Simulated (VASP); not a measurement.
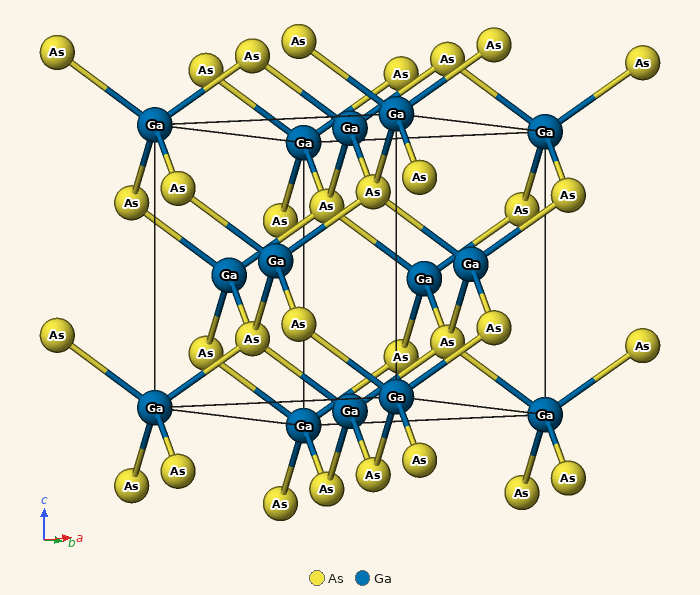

GaAs (space group F-43m, No. 216). Coordinates: coordinates from a relaxation with VASP Kohn-Sham DFT of a periodic cell, r2SCAN with D4, VASP PAW PBE potentials, recommended in VASP.

Bonds are taken as As–Ga below 2.7 Å. Simplification: prune 0- and 1-connected atoms, fold 2-connected ones into links.

Question: What kind of net remains, and which atoms are its nodes?

Answer: A uninodal 4-connected, three-periodic net: As and Ga are 4-connected nodes.

Question: Does the net have a name?

Answer: It is the dia net, known from diamond, zinc blende and cristobalite.

Question: Is the net interpenetrated?

Answer: It is a single net, without interpenetration.

Question: Give the first six terms of the coordination sequence (nodes one, two, three … edges away).

Answer: As and Ga: 4, 12, 24, 42, 64, 92.

Question: How many nodes does the smallest cycle have?

Answer: Six.

The r2SCAN+D4 cell relaxation behind this (2 atoms in its input) took 3.5 min of wall time on one MPI rank of Intel Xeon Platinum 8259CL (Skylake/Cascade Lake). Command: `mpirun -np 1 vasp_std > vasp.out`. The host was shared with other jobs, which can slow a run.
